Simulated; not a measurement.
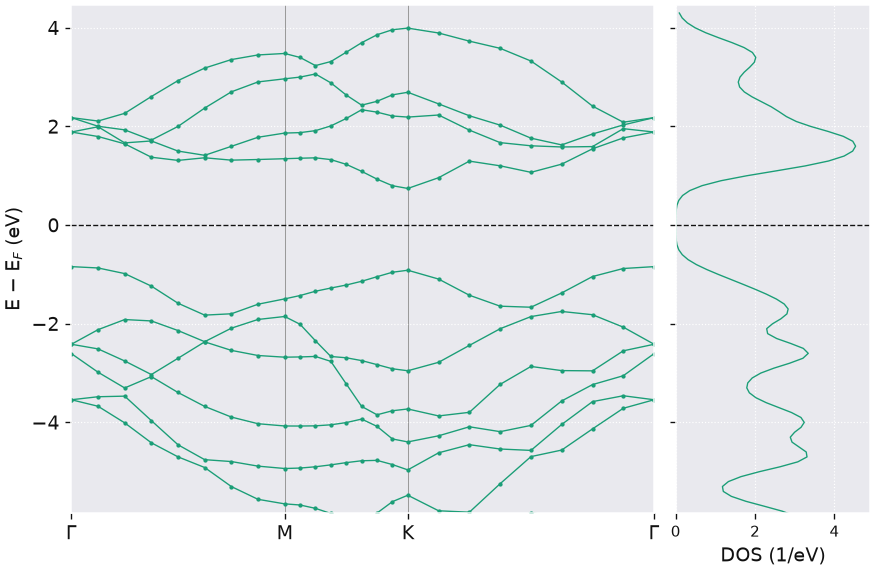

Band structure and density of states. Energies are counted from the Fermi level. The DOS curve is built from the levels of the k mesh with Gaussians 0.55 eV wide, which also blur the band edges; ripples of that width can come from the mesh.

Calculation on a single 1H layer of MoS$_{2}$, 3 atoms in the cell.

LDA, all-electron LAPW, no spin polarisation, no spin-orbit coupling, 10×10×2 k mesh.

Q: Is there a gap? Give its size, its kind and where the band edges lie.

A: The material is gapped. The gap along this path is 1.58 eV and indirect, from the valence-band top at Γ to the conduction-band bottom at K; the smallest direct gap is 1.66 eV, at K. At K the top valence band lies only 0.07 eV lower.

Q: How much do the top valence band and the lowest conduction band disperse along the path?

A: The top valence band spans 1.0 eV and the lowest conduction band 1.1 eV.

Q: How many bands meet at the valence-band top?

A: The top valence level at Γ is a single band, not degenerate (spin aside).

Q: What are the direct gaps at M, K and Γ?

A: The direct gaps are 2.84 eV at M, 1.66 eV at K and 2.73 eV at Γ.

Spin-orbit coupling is left out, which matters for Mo. The measured monolayer has a direct gap at K; the cell width and spin-orbit coupling decide how near Γ comes to the top. LDA, GGA and most meta-GGA functionals understate gaps.

A run of the LDA band structure behind this (3 atoms in its input) needed 36 s of wall time on 2 threads of Arm Neoverse V1, with a peak memory of 0.42 GiB. Launch command: `dft run input.yaml --threads 2 --pin off --max-ram 8192MiB --backend cpu --events-out ev --progress --plain --runs-dir out`. The host was shared with other jobs. The program was a development build.
